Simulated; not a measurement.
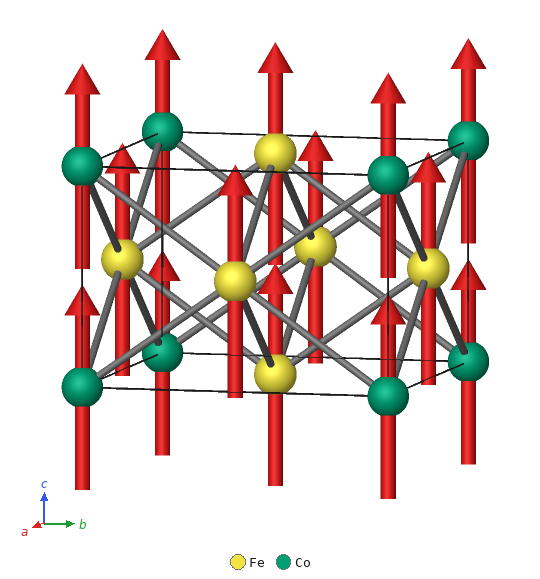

Shown here is a ball-and-stick view of the crystal, taken slightly off an axis. Thin lines show the simulation cell, with boundary atoms drawn in all their periodic places. Arrows are the site magnetic moments above 0.25 μB; longer means larger, and red and blue are up and down (without spin-orbit coupling the axis itself is arbitrary).

This is the state reached for Fe$_{3}$Co. Run with DFT PBEsol, scalar-relativistic, plane waves, PAW and these settings: plane waves to 420 eV, the zone sampled with 10×10×14 points, Gaussian smearing of 0.1 eV, collinear spins.

How are the moments ordered?

Ferromagnetic (within this cell). Site moments: 3 Fe +2.3 to +2.5 μB and 1 Co +1.8 μB. The net spin moment of the whole cell is 9.0 μB.

The structure comes from a structure listed in the Materials Project. The final geometry of a relaxation with DFT PBEsol, scalar-relativistic, plane waves, PAW is shown.

Time and hardware: the PBEsol cell relaxation behind this (4 atoms in its input) took 7.4 min of wall time on one thread of AMD EPYC (Zen 3), with a peak memory of 0.82 GiB. The host was shared, so the time is rough. The program was a development build.
